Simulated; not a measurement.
System: GaAs, space group Imm2, 2 atoms in the primitive cell. The cell is scaled at fixed shape and fractional positions; at the middle volume, a = 3.91 Å, b = 3.91 Å, c = 3.91 Å, α = 101.29°, β = 95.33°, γ = 135.34°. Computed with an electronic-structure code: r2SCAN, all-electron LAPW, no spin polarisation, no spin-orbit coupling, 10×10×10 k mesh, Fermi-Dirac smearing of 0.05 eV.

It is a metal. At 19.37 Å³/atom some levels near the Fermi level are S single below at −0.52 eV, R single below at −0.81 eV and T single below at −1.98 eV (named by k point, degeneracy and side).

Q: How does each level move against the Fermi level from 18.20 Å³/atom to 20.53 Å³/atom?

A: S single below goes from −0.58 to −0.47 eV, R single below goes from −0.92 to −0.71 eV and T single below goes from −2.06 to −1.87 eV.

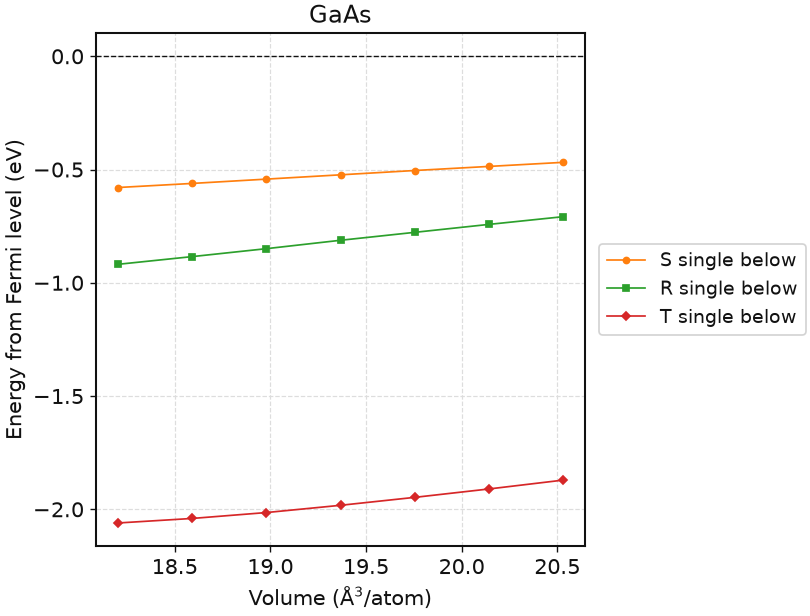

Levels at named k points against volume, from the Fermi level of each run. Each is named by its point, its degeneracy (spin aside) and its side of the Fermi level at the middle volume, where it is the nearest level on that side.

| volume | S single below (eV) | R single below (eV) | T single below (eV) |
| --- | --- | --- | --- |
| 18.20 Å³/atom | −0.58 | −0.92 | −2.06 |
| 18.59 Å³/atom | −0.56 | −0.88 | −2.04 |
| 18.98 Å³/atom | −0.54 | −0.85 | −2.01 |
| 19.37 Å³/atom | −0.52 | −0.81 | −1.98 |
| 19.75 Å³/atom | −0.50 | −0.78 | −1.95 |
| 20.14 Å³/atom | −0.49 | −0.74 | −1.91 |
| 20.53 Å³/atom | −0.47 | −0.71 | −1.87 |

Spin-orbit coupling is left out, which matters for As. The k mesh is thin for a metal, so its Fermi level is uncertain. The usual form of GaAs is zincblende. The Fermi level is that of this mesh and smearing. The pressure runs from 2 to −6 GPa along the series.

Cost: 7 timed runs behind this (r2SCAN single point; inputs of 2 atoms) needed 2 to 2.1 min of wall time each (median 2.1 min), on one thread of Arm Neoverse N1. Launch command: `dft run input.yaml --threads 1 --pin off --max-ram 3072MiB --backend cpu --events-out ev --progress --plain --runs-dir out`. The hosts were shared, and the program was a development build.
